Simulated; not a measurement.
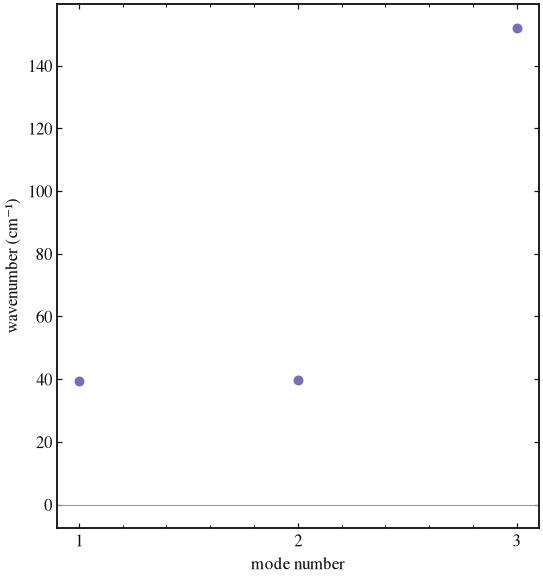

The plot gives the computed zone-centre optical phonon frequencies (the three acoustic modes are left out).

Calculation: harmonic phonon frequencies at the zone centre with atoms at rest in the given cell, without the long-range term of polar modes, the three translations left out, imaginary frequencies are negative; plane waves with PAW datasets, Γ-centred k mesh. Level: LDA, no spin polarisation.

**For which of these solids was it computed?**
A. Au, P6_3/mmc (No. 194), 16.6 Å³/atom
B. BeH₂, Fm-3m (No. 225), 5.0 Å³/atom
C. Al₃Ru₂, I4/mmm (No. 139), 12.9 Å³/atom

A, Au: modes from 39.5 to 152.1 cm⁻¹. The others give: Al₃Ru₂, modes from 153.4 to 414.5 cm⁻¹; BeH₂, modes from 448.1 to 1210.3 cm⁻¹.

For Al₃Ru₂, limits of the calculation: metal sensitive to the k mesh.

For Au, limits of the calculation: metal sensitive to the k mesh.

For BeH₂, limits of the calculation: metal sensitive to the k mesh.

Cost: 3 timed runs behind this (LDA phonon) took 17 s to 6.8 min of wall time each, on 1 to 2 threads of various Arm Neoverse and Intel Xeon processors. The hosts were shared with other jobs. The program was a development build.
